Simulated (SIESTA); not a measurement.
## HgS: 7 runs along one coordinate

System: HgS (6 atoms in the cell).
Method: Kohn-Sham DFT of a periodic cell, LDA, PseudoDojo 0.4 standard, converted to PSML, no spin polarisation (SIESTA 5.4.2).

The 7 runs differ only in the geometry, by an even scaling of the cell at fixed fractional positions. The structure derives from an entry of the Crystallography Open Database.

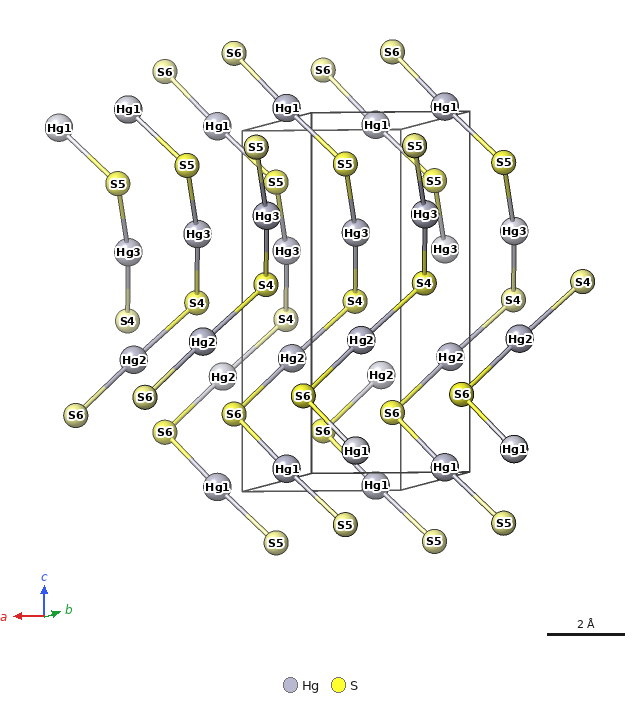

Figure 1. The structure of run 4 (ball-and-stick view of the cell of the calculation, repeated 2 × 2 × 1, seen at an oblique angle; neighbours outside the cell are drawn fainter; atoms are numbered from 1 in the order of the input). An atom can appear more than once, as a periodic image.

**Input of run 4**
```
SystemName                      Cinnabar
SystemLabel                     HgS
NumberOfSpecies                 2
NumberOfAtoms                   6
%block ChemicalSpeciesLabel
  1  80 Hg
  2  16 S
%endblock ChemicalSpeciesLabel

LatticeConstant                 1.0 Ang
%block LatticeVectors
     4.1450000000     0.0000000000     0.0000000000
    -2.0725000000     3.5896752987     0.0000000000
     0.0000000000     0.0000000000     9.4960000000
%endblock LatticeVectors
AtomicCoordinatesFormat         Fractional
%block AtomicCoordinatesAndAtomicSpecies
     0.2802000000     0.2802000000     0.0000000000  1  Hg
     0.0000000000     0.7198000000     0.3333333333  1  Hg
     0.7198000000     0.0000000000     0.6666666667  1  Hg
     0.5111000000     0.5111000000     0.5000000000  2  S
     0.0000000000     0.4889000000     0.8333333333  2  S
     0.4889000000     0.0000000000     0.1666666667  2  S
%endblock AtomicCoordinatesAndAtomicSpecies

%block kgrid.MonkhorstPack
    6   0   0  0.0
    0   6   0  0.0
    0   0   2  0.0
%endblock kgrid.MonkhorstPack
XC.Functional                   LDA
XC.Authors                      PW92
PAO.BasisSize                   DZP
PAO.EnergyShift                 0.003 Ry
Mesh.Cutoff                     800 Ry
OccupationFunction              FD
ElectronicTemperature           0.05 eV
MaxSCFIterations                120
SCF.MustConverge                false
SCF.Mixer.Method                Pulay
SCF.Mixer.Weight                0.25
SCF.Mixer.History               8
SCF.DM.Tolerance                5.0e-05
SCF.H.Tolerance                 1.0e-03 eV
WriteForces                     true
Charge.Mulliken                 end
%block PAO.Basis
  Hg 5
  n=5 0 2
    2.588 0.000
  n=6 0 2
    5.669 0.000
  n=5 1 2
    3.064 0.000
  n=6 1 1
    5.669
  n=5 2 2
    4.977 0.000
%endblock PAO.Basis
```

Command:
```bash
siesta HgS.fdf > HgS.out 2>&1
```

Run 2 differs from it as follows:
```diff
-     4.1450000000     0.0000000000     0.0000000000
-    -2.0725000000     3.5896752987     0.0000000000
-     0.0000000000     0.0000000000     9.4960000000
+     4.0889796192     0.0000000000     0.0000000000
+    -2.0444898096     3.5411602258     0.0000000000
+     0.0000000000     0.0000000000     9.3676599431
```

**Results, with one run withheld**

```csv
run,volume per atom (Å³),"free energy per atom, from the lowest run given (meV)",pressure (GPa),gap on the mesh (eV)
1,22.136,8.43,3.30,1.54
2,22.607,?,?,?
3,23.078,0.00,−0.29,1.40
4,23.549,3.12,−1.79,1.34
5,24.020,10.35,−3.11,1.28
6,24.491,21.29,−4.30,1.22
7,24.962,35.46,−5.32,1.17
```

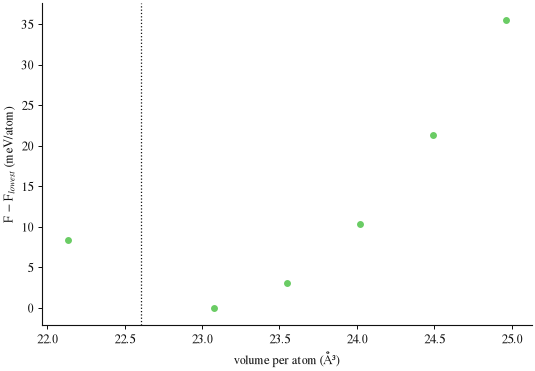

Figure 2. Free energy per atom of the runs given; the dotted line marks run 2.

What should run 2 give?

A cubic polynomial in V^(−2/3) (the Birch–Murnaghan form), fitted to the 6 runs given, misses them by at most 0.01 meV per atom. With x = V^(−2/3) − 0.12128 Å⁻², it reads F = 4.6833 − 3956.7 x + 8.1521e+05 x² + 3.0661e+06 x³ (meV per atom). At run 2 it gives 1.58 meV per atom, and the run itself gives 1.57. The slope of the fit gives a pressure −dF/dV of 1.40 GPa there, and the run prints 1.40 GPa. The fit has its minimum at 22.992 Å³ per atom, where V d²F/dV² gives 79.3 GPa. Cell shape and fractional positions are held, so this is the stiffness under even scaling; the relaxed bulk modulus wasn't computed and can be far lower in a crystal of layers, chains or molecules like this one. The gap on the mesh goes, without turning, from 1.54 eV in run 1 to 1.17 eV in run 7; run 2 has 1.47 eV. These are gaps of this functional on this mesh, which can miss the band edges; they aren't the measured gap.

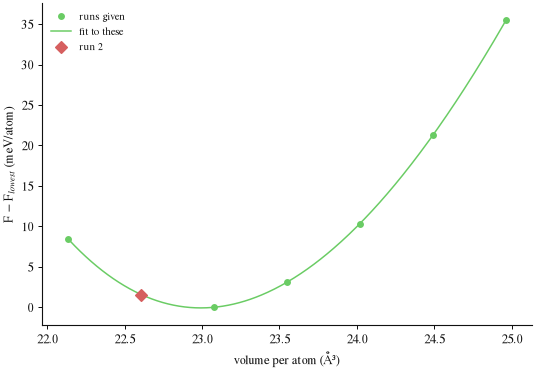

Figure 3. The fit and the withheld run.

**Some lines of the output (run 2)**
```
[...]
outcell: Cell volume (Ang**3)        :    135.6412
stepf: Fermi-Dirac step function
siesta: Etot    =    -14435.249951
siesta: FreeEng =    -14435.249952
        iscf     Eharris(eV)        E_KS(eV)     FreeEng(eV)     dDmax    Ef(eV) dHmax(eV)
siesta: E_KS(eV) =           -14509.3229
siesta: E_KS - E_eggbox =    -14509.3229
siesta: Etot    =    -14509.322862
siesta: FreeEng =    -14509.322862
siesta:         Fermi =      -2.688748
siesta: Cell volume =        135.641205 Ang**3
    Orbital volume contribution        =           3.182047 eV
```

Notes: Points of doubt noted for this run: mulliken charges of long orbitals; valence orbitals made in semicore potential. Spin–orbit coupling is left out, which matters for Hg. With a small basis of atomic orbitals these values can differ much from converged plane-wave results.

Cost: 7 timed runs behind this (LDA single point; inputs of 6 atoms) needed 88 s to 1.9 min of wall time each (median 1.7 min), on one thread of Intel Xeon at 2.5 GHz (Skylake/Cascade Lake). The hosts were shared with other jobs, which can slow a run.
